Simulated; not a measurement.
BeS

Input

```
crystal:
  lattice:
    - [0.0, 2.3500837151, 2.3500837151]
    - [2.3500837151, 0.0, 2.3500837151]
    - [2.3925418942, 2.3925418942, -0.0424581791]
  atoms:
    - { symbol: Be, position: [0.0, 0.0, 0.0] }
    - { symbol: S, position: [0.75, 0.75, 0.75] }
basis:
  ecutwfc: 520.0
kpoints:
  mp_grid: { grid: [10, 10, 10] }
hamiltonian:
  xc: pbe
  pseudopotentials: { kind: paw }
scf:
  occupations: { method: gaussian, width: 0.05 }
output:
  forces: true
  stress: true
  eigenvalues: true
  write_density: true
  write_potential: true
  elf: true
  volumetric_format: npy
relax:
  adjacent_minimum: "off"
  f_tol: 0.01
  max_steps: 30
```

Launched as:

```sh
dft run input.yaml --threads 1 --pin off --max-ram 2048MiB --backend cpu --events-out ev --progress --plain --runs-dir out
```

Below, planes, directions and counts refer to the conventional cell (a = 3.32 Å, b = 3.32 Å, c = 8.36 Å, α = 90.00°, β = 90.00°, γ = 120.00°).

The fields are those of the relaxed geometry.

Space group R3m; computed pressure about 9 GPa in this cell.

Level of theory: DFT PBE, scalar-relativistic, plane waves, PAW.

Core electrons are frozen (PAW), and the valence fields are smoothed inside the atomic spheres.

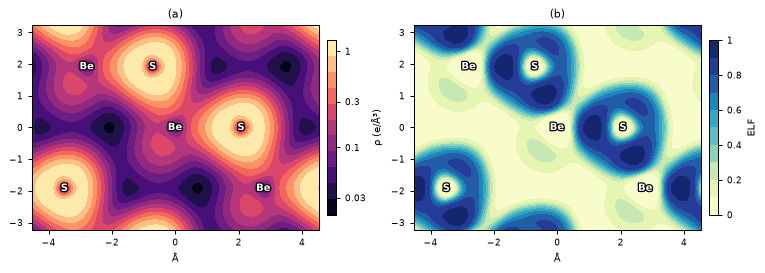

Figure 1. (a) valence charge density (pseudo); (b) ELF on the (110) plane of the conventional cell.

Describe what can be read from this map.

The plane passes through Be and S nuclei.
Be–S (2.05 Å): ρ is about 0.73 e/Å³ halfway; the ELF peaks at about 0.95 between the atoms, as expected for a polar covalent bond.
Between the atoms the lowest density in this plane is 0.03 e/Å³.

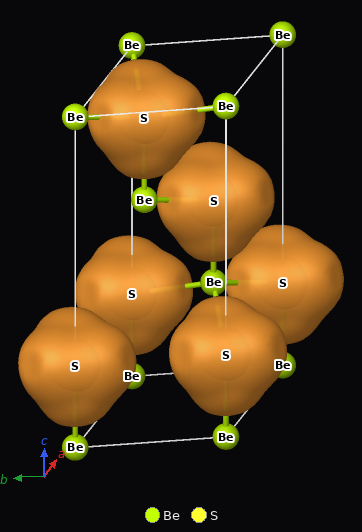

Figure 2. Isosurface of the electron localisation function at 0.7 (orange), seen at an oblique angle. Core shells and regions of very low density are left out. Sticks mark near contacts.

Where are the electrons localised?

At this value the surface marks out three regions wrapped around S (the valence shell of each), counted in one cell of 6 atoms. Regions shared between cells count once.

Does the calculation make it a metal, or give it a gap?

It is gapped, with a Kohn–Sham gap of 2.8 eV on the k-point mesh, an upper bound to the gap of this method.

The PBE relaxation behind this (2 atoms in its input) took 27 s of wall time on one thread of Arm Neoverse N1, with a peak memory of 0.34 GiB. The host was shared with other jobs. The program was a development build.
